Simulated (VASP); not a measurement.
System: PbO, space group P4/nmm (No. 129), 4 atoms in the cell.

```
Pb O
1.0
     3.99000    0.00000    0.00000
     0.00000    3.99000    0.00000
     0.00000    0.00000    5.01000
Pb O
2 2
Direct
  0.50000 0.00000 0.76000
  0.00000 0.50000 0.24000
  0.50000 0.50000 0.00000
  0.00000 0.00000 0.00000
```

Level of theory: LDA, VASP PAW LDA potentials, release 64 (Pb_d, O), no spin polarisation, no spin-orbit coupling, 8×8×6 k mesh, 520 eV cutoff, Gaussian smearing of 0.02 eV; code VASP 6.6.1.

Predict the main features of the band structure and density of states. The path is Γ–X–M–Γ–Z–R–A–Z|X–R|M–A.

The bands leave a gap. The gap along this path is 1.09 eV and indirect, from the valence-band top between M and Γ to the conduction-band bottom at M; the smallest direct gap is 2.05 eV, at M. At Γ the top valence band lies only 0.01 eV lower. The top valence band spans 1.7 eV and the lowest conduction band 2.4 eV. The direct gaps are 3.99 eV at R, 2.81 eV at Z and 2.05 eV at M. Within the window shown, the tallest peak of the filled states lies 1.4 eV under the valence-band top, at about 4.3 states per eV and cell.

Spin-orbit coupling is left out, which matters for Pb. The cell is at −3 GPa in this functional.

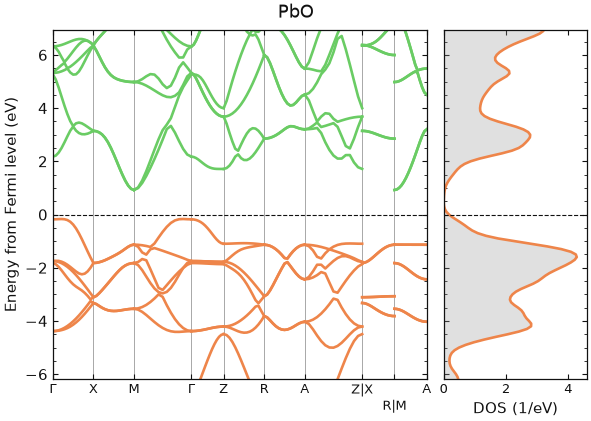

Band structure and density of states. Energies are counted from the Fermi level. The DOS curve is built from the levels of the k mesh with Gaussians 0.55 eV wide, which also blur the band edges; ripples of that width can come from the mesh.

Timing: the LDA band structure behind this (4 atoms in its input) took 1.8 min of wall time on one MPI rank of Intel Xeon 6975P-C (Granite Rapids). The command was `mpirun -np 1 vasp_std > vasp.out`. The host was shared with other jobs.
